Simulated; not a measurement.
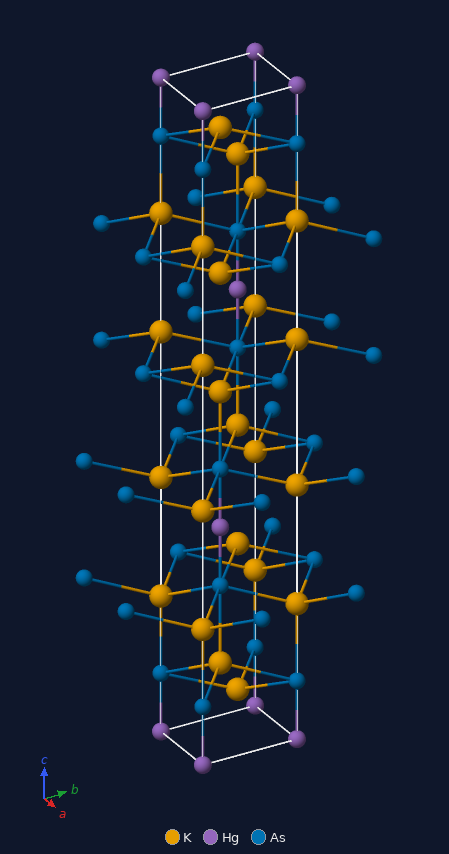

An orthographic ball-and-stick view of the structure, slightly off an axis. The edges of the conventional unit cell are marked. Some atoms of the next cells are drawn as well.

K₄HgAs₂, space group R-3m (No. 166), a = 5.753 Å, b = 5.753 Å, c = 27.890 Å, α = 90.00°, β = 90.00°, γ = 120.00°. Its origin is a structure as deposited in the Crystallography Open Database. Earlier steps of the study may have refined or changed the cell and positions. It went into a calculation with the program.

This one geometry was computed with an electronic-structure code (DFT, plane waves, PAW) at five levels of theory: PBE, HSE06, r2SCAN, PBE with spin-orbit coupling and PBE0. It was relaxed beforehand with r2SCAN.

> How does the band gap change with the level of theory?

PBE with spin-orbit coupling: a gap of 0.75 eV, direct; PBE: a gap of 0.77 eV, indirect; r2SCAN: a gap of 1.09 eV, indirect; HSE06: a gap of 1.36 eV, indirect; PBE0: a gap of 1.98 eV, indirect.

> Collect the results in a table.

| level | cutoff (eV) | k-mesh of the run's cell | gap (eV) | pressure (GPa) |
| --- | --- | --- | --- | --- |
| PBE | 420 | 6×6×6 | 0.77 | 0.6 |
| HSE06 | 420 | 4×4×4 | 1.36 | 0.2 |
| r2SCAN | 500 | 6×6×6 | 1.09 | 0.0 |
| PBE with spin-orbit coupling | 420 | 6×6×6 | 0.75 | 0.5 |
| PBE0 | 420 | 4×4×4 | 1.98 | 0.2 |

Gaps are taken on the k-mesh, the band path or extra points of each run.

Run times: 5 timed runs behind this (inputs of 7 atoms) needed 11 s to 1.8 min of wall time each (median 21 s), on 2 threads of AMD EPYC 7R13 (Zen 3), plus one NVIDIA H100 GPU for 3 of the runs. For example: PBE band structure, 16 s on 2 threads; HSE06 single point, 1.8 min on one NVIDIA H100 GPU, with 2 threads. This isn't a like-for-like benchmark. The hosts were shared, and the program was a development build.
